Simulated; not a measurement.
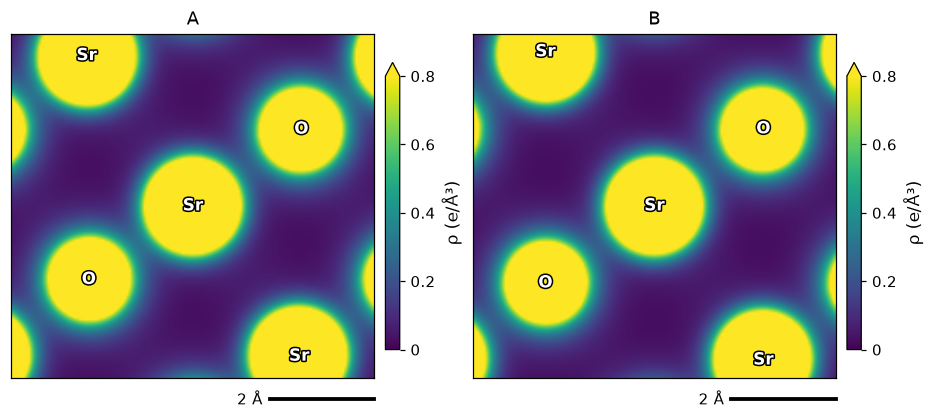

SrO. The valence electron density of two cells that differ in size, on the (11̄0) plane of each (indices in the axes of the calculation cell), at one length scale and on one colour scale: B has 16.6 Å³ an atom and A 15.4.

Level of theory: DFT LDA, scalar-relativistic, plane waves, PAW.

The larger cell:

```cif
data_structure
_symmetry_space_group_name_H-M 'P 1'
_symmetry_Int_Tables_number 1
_cell_length_a 3.6108
_cell_length_b 3.6108
_cell_length_c 6.2540
_cell_angle_alpha 73.221
_cell_angle_beta 73.221
_cell_angle_gamma 60.000
_cell_volume 66.58
loop_
_atom_site_label
_atom_site_type_symbol
_atom_site_fract_x
_atom_site_fract_y
_atom_site_fract_z
_atom_site_occupancy
Sr1 Sr 0.00000 0.00000 0.00000 1
Sr2 Sr 0.50000 0.50000 0.50000 1
O1 O 0.75000 0.75000 0.75000 1
O2 O 0.25000 0.25000 0.25000 1
```

The smaller cell: a = 3.521 Å, b = 3.521 Å, c = 6.099 Å, α = 73.22°, β = 73.22°, γ = 60.00°.

What changes from the larger cell to the smaller?

From the larger cell to the smaller, the shortest Sr–O contact goes from 2.55 to 2.44 Å, and the density at its midpoint from 0.25 to 0.32 e/Å³; the pressure goes from −2.5 to 6 GPa.

Run times: of two timed runs behind this (LDA single point; inputs of 4 atoms), the shorter needed 39 s of wall time and the longer 69 s, on one thread of Arm Neoverse N1. Launch command: `dft run input.yaml --threads 1 --pin off --max-ram 2048MiB --backend cpu --events-out ev --progress --plain --runs-dir out`. The hosts were shared, so the times are rough. The program was a development build.
